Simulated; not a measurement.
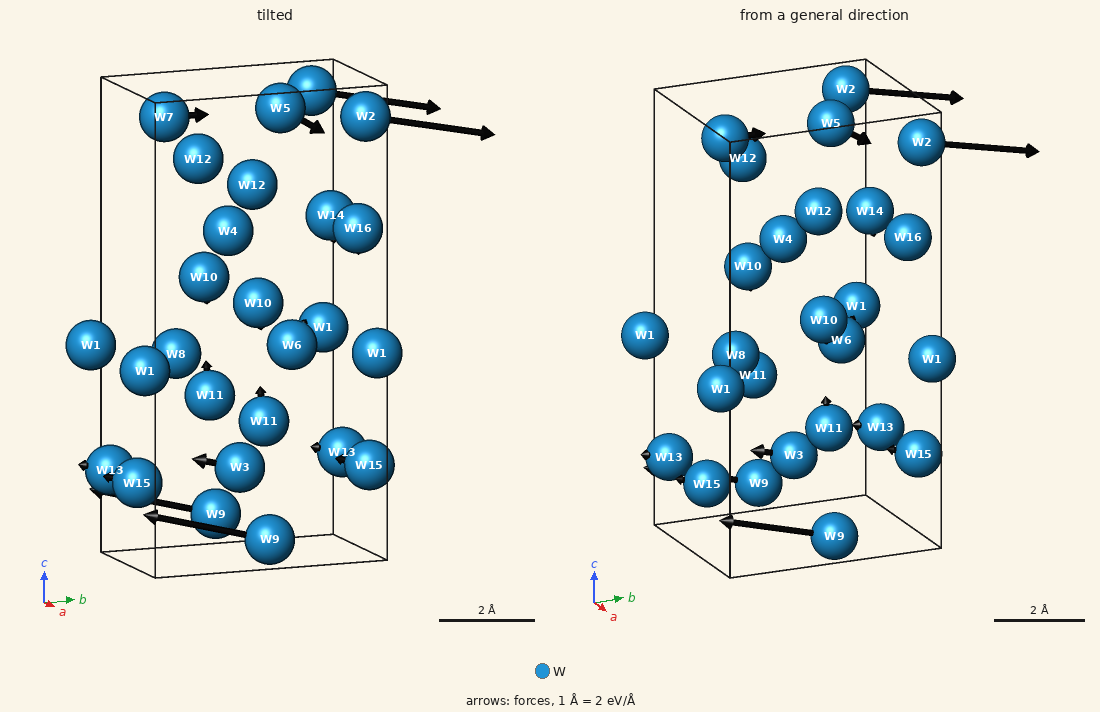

This spheres-only model is shown slightly off an axis and from a general direction. Atoms at the boundary of the simulation cell (the box) are drawn once for each face, edge or corner they touch. The arrows are the computed forces on the atoms.

System: W. The calculation used an electronic-structure code, DFT PBEsol, scalar-relativistic, plane waves, PAW, with a plane-wave cutoff of 420 eV, k-points on an 8×8×4 grid, Gaussian smearing of 0.15 eV, no spin polarisation.

Is the structure at a minimum of the energy?

No. The atoms still feel forces of up to about 4.7 eV/Å, far above a usual threshold of 0.01 to 0.03 eV/Å.

Provenance: a structure as deposited in the Crystallography Open Database. The cell was then strained or its atoms displaced on purpose. An electronic-structure calculation with the program was run on it.

Time and hardware: the PBEsol single point behind this (16 atoms in its input) took 2.8 min of wall time on 2 threads of Arm Neoverse V1, with a peak memory of 2.1 GiB. The host was shared with other jobs. The program was a development build.
